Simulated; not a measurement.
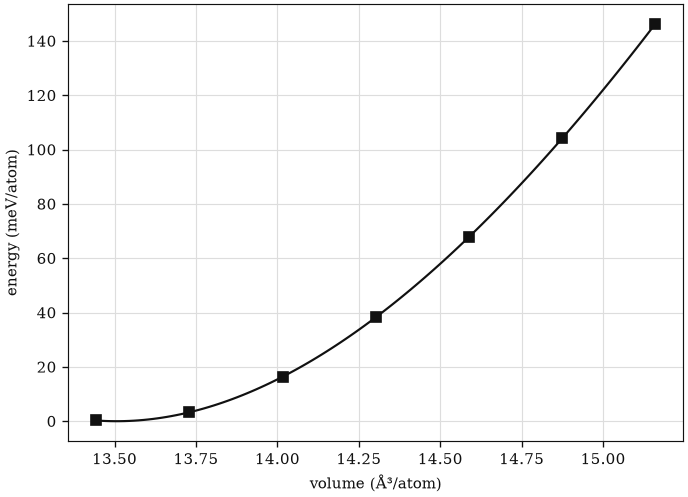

The plot gives the computed energy against volume.

How it was computed, with an electronic-structure code: plane-wave DFT, no spin polarisation; energies at scaled volumes of the given cell, shape and fractions fixed, counted from the fit's minimum, third-order Birch-Murnaghan fit. Level: HSE06.

For which of these solids was it computed?
A. TiRh, P4/mmm (No. 123)
B. Ga, C2/c (No. 15)
C. Rh, P6_3/mmc (No. 194)

Answer. C, Rh: energy from 0 meV/atom to 146 meV/atom, V0 13.51 Å³/atom, B0 295 GPa. The others give: Ga, energy from 0.16 meV/atom to 13.19 meV/atom, V0 18.4 Å³/atom, B0 56.8 GPa; TiRh, energy from 0.13 meV/atom to 61.96 meV/atom, V0 14.6 Å³/atom, B0 215 GPa.

For Ga, limits of the calculation: coarse k mesh; the atomic fractions, and in a volume scan the shape, are frozen while scaling, which makes layered, chain and framework solids too stiff.

For Rh, limits of the calculation: coarse k mesh; the atomic fractions, and in a volume scan the shape, are frozen while scaling, which makes layered, chain and framework solids too stiff.

For TiRh, limits of the calculation: coarse k mesh; the atomic fractions, and in a volume scan the shape, are frozen while scaling, which makes layered, chain and framework solids too stiff.

Run times: 3 timed runs behind this (HSE06 equation of state; inputs of 2 atoms) took 70 s to 3.5 min of wall time each, on 2 threads of AMD EPYC 7R13 (Zen 3). The hosts were shared, so the times are rough. The program was a development build.
